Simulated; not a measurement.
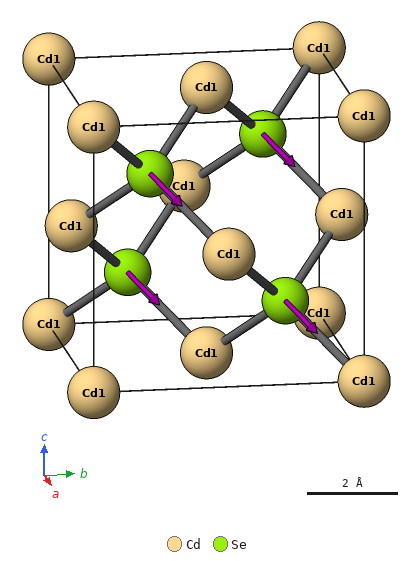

A crystal of CdSe (F-43m): the whole Se sublattice is shifted rigidly, towards the nearest copy of atom 1 (Cd) at 2.659 Å, all else fixed. The picture shows the reference cell. The purple arrows give the direction of positive displacement. A ball-and-stick model of the conventional cell (4 times the calculation's cell), seen from a free direction. Lengths and directions refer to the drawn axes.

The calculation used DFT PBE, scalar-relativistic, plane waves, PAW. (plane-wave cutoff 420 eV; k-point mesh 10 × 10 × 10; occupations gaussian; smearing width 0.05 eV; no spin polarisation). Energies (free energies at the smearing named) are counted from the cell as listed in its source, which wasn't relaxed.

```
Cd Se
1.0
     0.00000    3.07027    3.07027
     3.07027    0.00000    3.07027
     3.07027    3.07027    0.00000
Cd Se
1 1
Direct
  0.00000 0.00000 0.00000
  0.75000 0.75000 0.75000
```

Give the energy at each point (the displacement: −0.3000, −0.2250, −0.1500, −0.0750, 0.0000, 0.0750, 0.1500, 0.2250, 0.2625, 0.3000 Å).

| displacement (Å) | E − E(ref) (meV/cell) |
| --- | --- |
| −0.3000 | 134 |
| −0.2250 | 84 |
| −0.1500 | 41 |
| −0.0750 | 11 |
| 0.0000 | 0 |
| 0.0750 | 14 |
| 0.1500 | 62 |
| 0.2250 | 157 |
| 0.2625 | 225 |
| 0.3000 | 311 |

The lowest computed point lies at the displacement 0.00 Å (0 meV/cell). A fit over the points gives a curvature at zero of about 4.6 eV/Å² per cell. The well is lopsided: at ±0.3000 Å the energy is 2.3 times higher on the positive side. At the highest point the shortest interatomic distance is 2.36 Å, against 2.66 Å in the reference. The distortion takes the space group from F-43m to R3m.

As a plot:

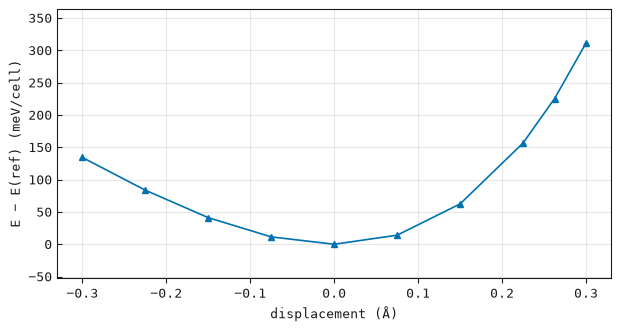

Timing: 10 of the runs behind this (PBE single point; inputs of 2 atoms) took 1.8 to 4 s of wall time each (median 3.9 s), on one thread (processor not recorded). Launch command: `dft run input.yaml --threads 1 --pin off --max-ram 1228MiB --backend cpu --events-out ev --progress --plain --runs-dir out`. The program was a development build.
